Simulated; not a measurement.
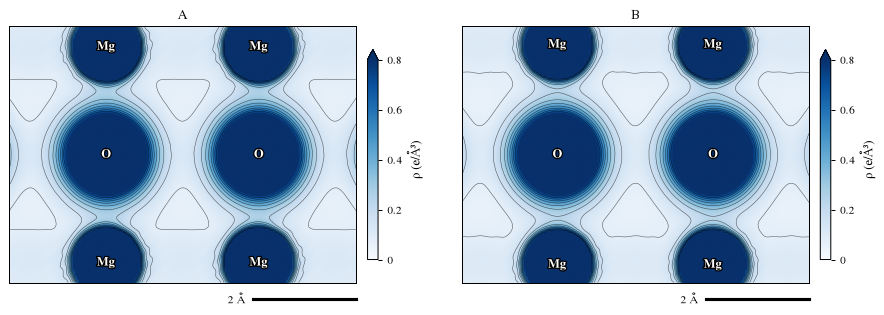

MgO. The valence charge density (pseudo) of two cells that differ in size, on the (011̄) plane of each (indices in the axes of the calculation cell), at one length scale and on one colour scale: B has 9.8 Å³ an atom and A 9.2.

Method: Kohn-Sham DFT of a periodic cell, r2SCAN, built-in PAW.

Core electrons are frozen (PAW), and the valence fields are smoothed inside the atomic spheres.

**What changes from the larger cell to the smaller?**

From the larger cell to the smaller, the shortest Mg–O contact goes from 2.14 to 2.10 Å, and the density at its midpoint from 0.31 to 0.34 e/Å³; the pressure goes from −8 to 1.3 GPa; the Kohn–Sham gap goes from 5.2 eV to 5.8 eV.

Timing: of two timed runs behind this (r2SCAN single point), the shorter needed 3.1 s of wall time and the longer 4 s, on one thread of Intel Xeon at 2.3 GHz. Shared hosts; development build.
